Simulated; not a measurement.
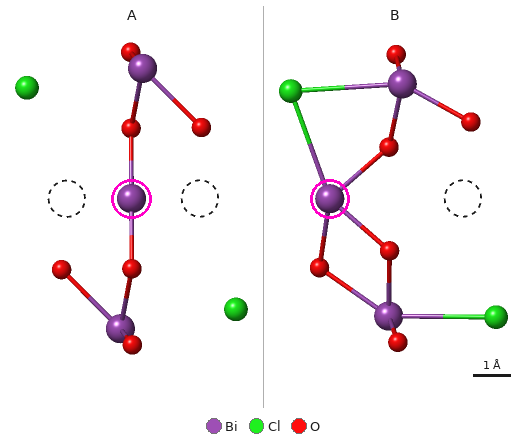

A vacancy jump of bismuth in BiClO (P4/nmm phase), in a neutral cell with 23 atoms, whose images lie 7.8 Å apart. One frame is the relaxed vacancy; in the other the neighbouring Bi atom (ringed) was set half-way along its jump of 3.73 Å and all atoms were relaxed in the symmetry of that start. Dashed circles mark empty sites. A ball-and-stick model of the slice 3.8 Å thick through the jump, out to 4.7 Å from its middle, seen across the jump.

Level of theory: DFT PBEsol, scalar-relativistic, plane waves, PAW. (plane-wave cutoff 420 eV; k-point mesh 4 × 4 × 4; occupations gaussian; smearing width 0.05 eV; no spin polarisation; atoms relaxed in a fixed cell; force threshold 0.02 eV/Å).

**Which frame is the half-way one, and how far apart are the two in energy?**

Frame A is the half-way start after relaxation. It lies 1.63 eV above the relaxed vacancy. The atom stays half-way, on the straight line. The symmetry of the start was kept and can hold it there, so for a path with one hump at the middle this is the barrier or an upper bound to it. There it has 2 O as nearest neighbours, the closest at 2.03 Å. Both cells are metallic on the mesh.

Limits of the set-up: the cell has an odd number of electrons but was run without spin polarisation; the periodic images lie only 7.8 Å apart, so the values are limited by the cell's size.

Of two of the runs behind this (PBEsol relaxation; inputs of 23 atoms), the shorter needed 2.6 min of wall time and the longer 3.8 min, on 4 threads of Intel Xeon Platinum 8488C (Sapphire Rapids). Launch command: `dft run input.yaml --threads 4 --pin off --max-ram 9216MiB --backend cpu --events-out ev --progress --plain --runs-dir out`. The hosts were shared with other jobs. The program was a development build.
